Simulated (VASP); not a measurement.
## A series of single points on MnRh

System: MnRh (2 atoms in the cell).
Method: Kohn-Sham DFT of a periodic cell, PBE, VASP PAW PBE potentials, recommended, spin-polarised (VASP 6.6.1).

The 7 runs differ only in the geometry, by an even scaling of the cell at fixed fractional positions. The structure derives from an entry of the Crystallography Open Database.

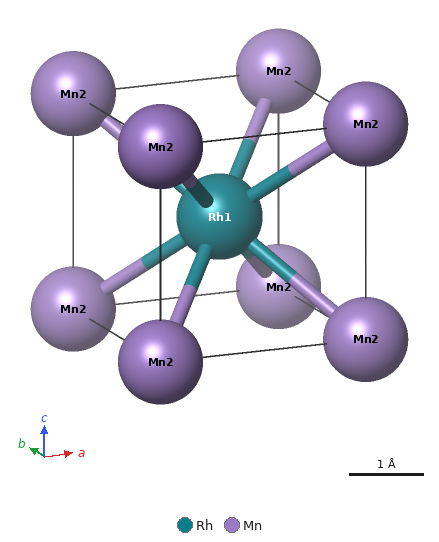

Figure 1. The structure of run 4 (ball-and-stick view of the cell of the calculation, seen slightly off an axis; atoms are numbered from 1 in the order of the input).

### INCAR of run 4
```
ALGO     = Normal         # electronic algorithm
EDIFF    = 1E-7           # SCF threshold, eV
ENCUT    = 520            # plane-wave cutoff, eV
GGA      = PE             # functional
ISIF     = 2              # what is computed and relaxed
ISMEAR   = -1             # smearing method
ISPIN    = 2              # spin polarisation
LASPH    = T              # aspherical terms in the spheres
LCHARG   = F              # write CHGCAR
LMAXMIX  = 4              # l up to which the mixer works
LORBIT   = 11             # projections on sites
LREAL    = F              # projectors in reciprocal space
LWAVE    = F              # write WAVECAR
MAGMOM   = 0.6 4          # initial moments
NBANDS   = 25             # bands
NELM     = 120            # most SCF steps
PREC     = Accurate       # precision mode
SIGMA    = 0.05           # smearing width, eV
```

### KPOINTS of run 4
```
k-points
0
Gamma
  9 9 9
```

### POSCAR of run 4
```
MnRh
1.0
    3.0440000000      0.0000000000      0.0000000000
    0.0000000000      3.0440000000      0.0000000000
    0.0000000000      0.0000000000      3.0440000000
Rh Mn
1 1
Direct
    0.5000000000      0.5000000000      0.5000000000
    0.0000000000      0.0000000000      0.0000000000
```

Command:
```bash
cat potpaw_PBE.64/Rh_pv/POTCAR potpaw_PBE.64/Mn_pv/POTCAR > POTCAR
mpirun -np 1 vasp_std > vasp.out
```

Run 6 has the same physical settings and fractional positions; its lattice vectors (Å) are:
```
   3.084057    0.000000    0.000000
   0.000000    3.084057    0.000000
   0.000000    0.000000    3.084057
```

### Results, with one run withheld

| run | volume per atom (Å³) | free energy per atom, from the lowest run given (meV) | pressure (GPa) |
| --- | --- | --- | --- |
| 1 | 13.257 | 21.56 | 10.61 |
| 2 | 13.539 | 6.95 | 5.92 |
| 3 | 13.821 | 0.06 | 1.82 |
| 4 | 14.103 | 0.00 | −1.85 |
| 5 | 14.385 | 6.08 | −5.17 |
| 6 | 14.667 | ? | ? |
| 7 | 14.949 | 34.06 | −10.67 |

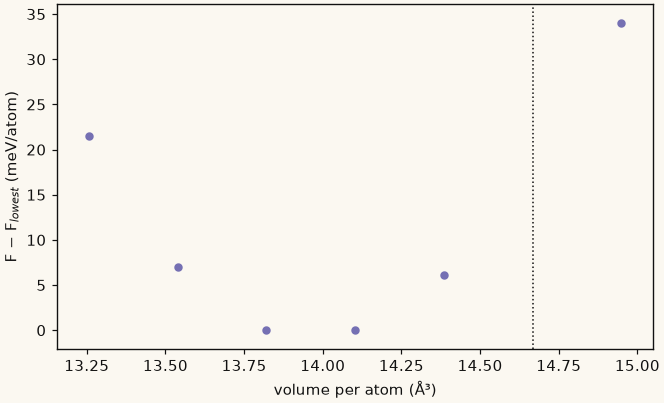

Figure 2. Free energy per atom of the runs given; the dotted line marks run 6.

Estimate the energy of run 6 from the others.

A cubic polynomial in V^(−2/3) (the Birch–Murnaghan form), fitted to the 6 runs given, misses them by at most 0.01 meV per atom. With x = V^(−2/3) − 0.17223 Å⁻², it reads F = −0.75174 − 275.28 x + 5.9959e+05 x² + 1.0815e+06 x³ (meV per atom). At run 6 it gives 17.63 meV per atom, and the run itself gives 17.65. The slope of the fit gives a pressure −dF/dV of −8.00 GPa there, and the run prints −8.10 GPa. The two needn't agree exactly: the fit is approximate, and the printed stress carries an error of its own. The fit has its minimum at 13.963 Å³ per atom, where V d²F/dV² gives 182 GPa: the bulk modulus at this level, since symmetry fixes the shape and the positions.

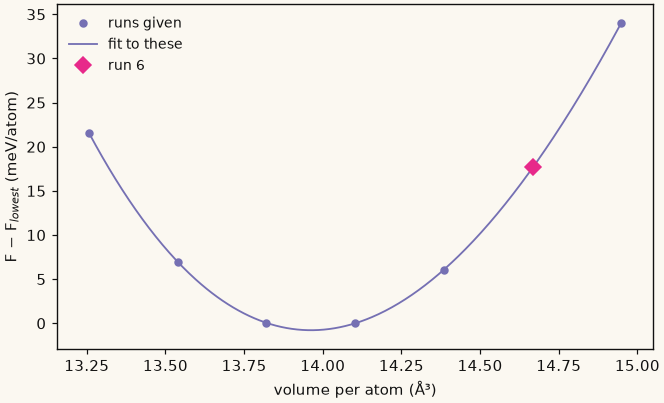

Figure 3. The fit and the withheld run.

### OSZICAR and lines of OUTCAR (run 6)
```
N       E                     dE             d eps       ncg     rms          rms(c)
DAV:   1     0.296649520456E+03    0.29665E+03   -0.15921E+04  3540   0.135E+03
DAV:   2    -0.802332069634E+01   -0.30467E+03   -0.29083E+03  3641   0.408E+02
DAV:   3    -0.181726591365E+02   -0.10149E+02   -0.10002E+02  3799   0.841E+01
DAV:   4    -0.182675801260E+02   -0.94921E-01   -0.94895E-01  4035   0.804E+00
DAV:   5    -0.182692081408E+02   -0.16280E-02   -0.16278E-02  3979   0.108E+00    0.150E+01
DAV:   6    -0.228356020787E+02   -0.45664E+01   -0.35412E+01  3601   0.520E+01    0.361E+01
DAV:   7    -0.164993940524E+02    0.63362E+01   -0.50431E+01  3796   0.437E+01    0.852E+00
DAV:   8    -0.165385953058E+02   -0.39201E-01   -0.55147E-01  3634   0.745E+00    0.370E+00
DAV:   9    -0.165598976598E+02   -0.21302E-01   -0.99962E-02  3822   0.310E+00    0.182E+00
DAV:  10    -0.165523534026E+02    0.75443E-02   -0.22040E-02  4279   0.161E+00    0.836E-01
DAV:  11    -0.165541170286E+02   -0.17636E-02   -0.46998E-03  3839   0.669E-01    0.322E-01
DAV:  12    -0.165543666904E+02   -0.24966E-03   -0.90952E-04  3796   0.371E-01    0.749E-02
DAV:  13    -0.165543603365E+02    0.63539E-05   -0.10736E-04  3878   0.131E-01    0.279E-02
DAV:  14    -0.165543642116E+02   -0.38751E-05   -0.10632E-05  4011   0.268E-02    0.161E-02
DAV:  15    -0.165543654424E+02   -0.12309E-05   -0.14788E-06  3953   0.167E-02    0.382E-03
DAV:  16    -0.165543653984E+02    0.44022E-07   -0.22556E-07  3459   0.459E-03
   1 F= -.16554365E+02 E0= -.16545939E+02  d E =-.168533E-01  mag=     4.0977
[... from OUTCAR:]
  free energy    TOTEN  =       -16.55436540 eV
  energy without entropy =      -16.53751207  energy(sigma->0) =      -16.54593874
 E-fermi :   8.8851     XC(G=0): -12.8651     alpha+bet :-15.8293
  free  energy   TOTEN  =       -16.5543653984 eV
  energy  without entropy=      -16.5375120725  energy(sigma->0) =      -16.54593874
```

Wall time of the runs with 2 atoms in the input: PBE single point, 21 s; PBE equation of state (6 runs), 23 to 25 s each. They ran on one MPI rank of AMD EPYC 9R45 (Zen 5). Each time covers all that its run computed. The hosts were shared, so the times are rough.
